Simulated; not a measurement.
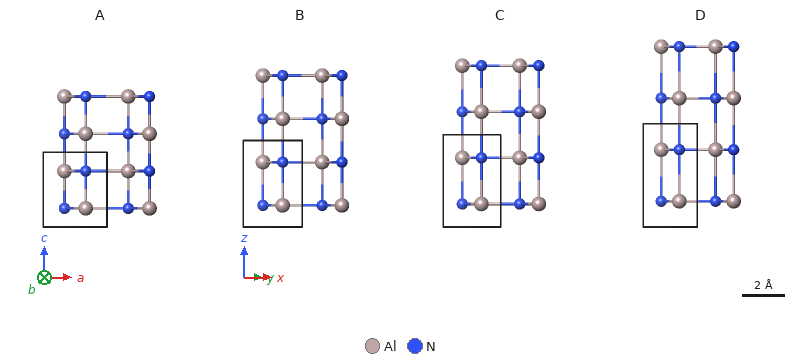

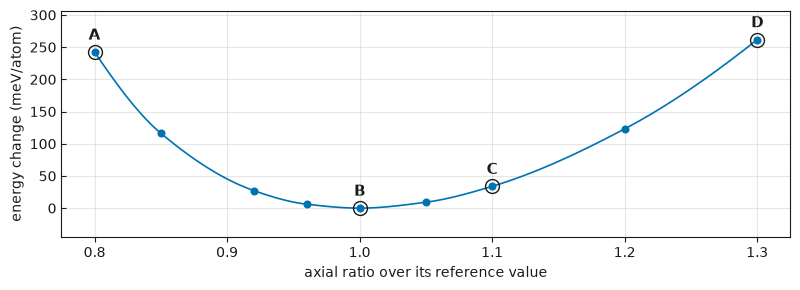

Energy scan for crystalline AlN (P6_3/mmc), in which the ratio of the cell's length along z to its lengths across, counted as 1 for the reference, is changed at fixed volume (a c/a path), with the atoms kept at their fractional coordinates. x, y and z are the Cartesian axes of the input. The lettered frames are marked on the plot. Style: ball-and-stick. Shown: the cell of the calculation, repeated 2 × 2 × 2 with one cell outlined, along the b axis.

Theory: DFT PBE, scalar-relativistic, plane waves, PAW. Set-up: plane-wave cutoff 420 eV; k-point mesh 9 × 9 × 6; occupations gaussian; smearing width 0.05 eV; no spin polarisation. Energies (free energies at the smearing named) are counted from the cell as listed in its source, which wasn't relaxed.

Describe the profile.

Of the computed points the lowest is at the relative ratio 1.00, 0.0 meV/atom. The distortion keeps the space group P6_3/mmc. At the relative ratio 1.30 the cell of the drawing goes a 3.312 → 3.035 Å, b 3.312 → 3.035 Å, c 4.188 → 4.988 Å.

Cost: 9 of the runs behind this (PBE single point; inputs of 4 atoms) needed 1.2 to 1.4 s of wall time each (median 1.2 s), on one thread (processor not recorded). The program was a development build.
